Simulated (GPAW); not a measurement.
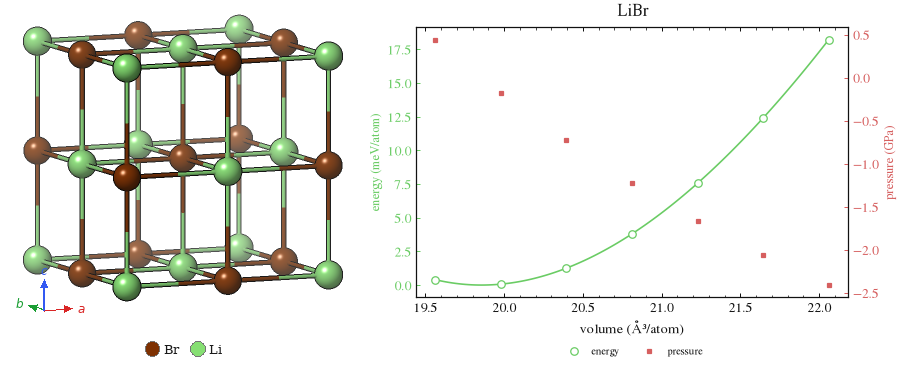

Computed with GPAW 26.7.0: PAW DFT in plane waves, on a grid or in atomic orbitals, no spin polarisation; energies at scaled volumes of the given cell, shape and fractions fixed, counted from the fit's minimum, third-order Birch-Murnaghan fit. Level: PBEsol.

- k mesh: 8×8×8
- occupations: Fermi–Dirac
- smearing width: 0.05 eV
- potentials: PAW data sets made by gpaw setup for the functional
- wave cutoff: 800 eV
- program settings: basis pw

Cell as given: a = 3.890 Å, b = 3.890 Å, c = 3.890 Å, α = 60.00°, β = 60.00°, γ = 60.00°; 2 atoms.

Energy and pressure against volume for LiBr, space group Fm-3m (No. 225). The conventional cell is drawn beside the plot.

A third-order Birch–Murnaghan fit gives V0 = 19.86 Å³/atom, B0 = 28.8 GPa and B′ = 4.4. The energy is 0.40 meV/atom at volume 19.56 Å³/atom and 18.21 meV/atom at 22.06 Å³/atom; the lowest computed point is at volume 19.98 Å³/atom (0.07 meV/atom), in a single well. The pressure falls from 0.44 GPa at volume 19.56 Å³/atom to −2.41 GPa at 22.06 Å³/atom, and changes sign near 19.86 Å³/atom.

The PBEsol equation of state behind this (2 atoms in its input) needed 71 s of wall time on one thread of Arm Neoverse V2. The host was shared with other jobs, which can slow a run.
